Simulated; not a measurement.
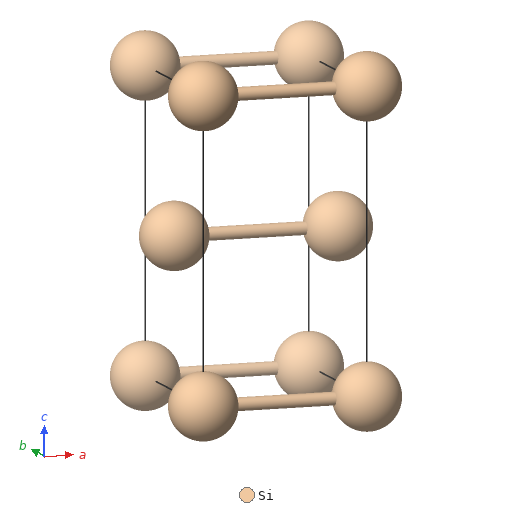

System: Si, space group P6/mmm (No. 191). The picture shows the cell.

The given structure:
```
CELL_PARAMETERS angstrom
0.00000 0.00000 2.49380
2.62900 0.00000 0.00000
0.00000 4.55356 0.00000
ATOMIC_POSITIONS crystal
Si 0.00000 0.00000 0.00000
Si 0.00000 0.50000 0.50000
```

Displacement pattern for amplitude 1 (x, y, z for each atom, in the order of the cell):
```csv
atom,x,y,z
Si1,1.00,0.00,0.00
Si2,-1.00,0.00,0.00
```

How it was computed, with an electronic-structure code: a normal mode of the cell frozen into a crystal at growing amplitude, by plane-wave density functional theory with PAW datasets, free energies less that of the undisturbed cell, pressure positive in compression; scalar-relativistic. Level: r2SCAN, no spin polarisation.

- wave cutoff: 500 eV
- k mesh: 24×22×14
- occupations: Gaussian
- smearing width: 0.15 eV
- k shift: (0, 0, 0) (mesh steps)
- start: relaxed

The points at mode amplitude −0.225, −0.075, 0.15 and 0.3 follow from computed ones by symmetry.

Predict the energy change, force along the mode and pressure against mode amplitude. The mode amplitude takes the values −0.3000, −0.2250, −0.1500, −0.0750, 0.0000, 0.0375, 0.0750, 0.1125, 0.1500, 0.1875, 0.2250, 0.2625, 0.3000 Å.

The energy rises on both sides of the starting structure, which is therefore the lowest of these points. The energy change is 121.7 meV/cell at mode amplitude −0.3000 Å and 121.7 meV/cell at 0.3000 Å; the lowest computed point is at mode amplitude 0.0000 Å (0.0 meV/cell), and no other minimum shows. The force along the mode falls from 0.82 eV/Å at mode amplitude −0.3000 Å to −0.82 eV/Å at 0.3000 Å, and changes sign near 0.000 Å. The pressure goes from 5.984 GPa at mode amplitude −0.3000 Å to 5.984 GPa at 0.3000 Å, not monotonically, with a low of 0.028 GPa at 0.0000 Å. The phonon wavenumber is 106 cm⁻¹.

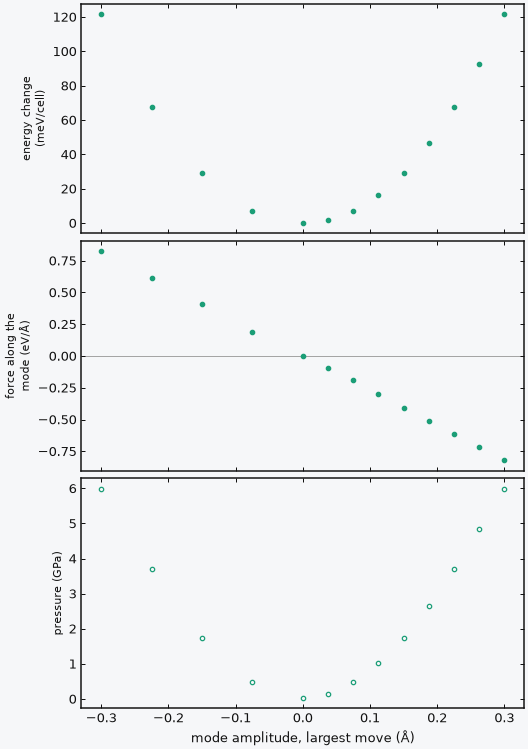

Cost: 9 of the runs behind this (r2SCAN single point; inputs of 2 atoms) took 12 to 18 s of wall time each (median 13 s), on 2 threads of Intel Xeon Platinum 8488C (Sapphire Rapids). Launch command: `dft run input.yaml --threads 2 --pin off --max-ram 5120MiB --backend cpu --events-out ev --progress --plain --runs-dir out`. The hosts were shared with other jobs. The program was a development build.
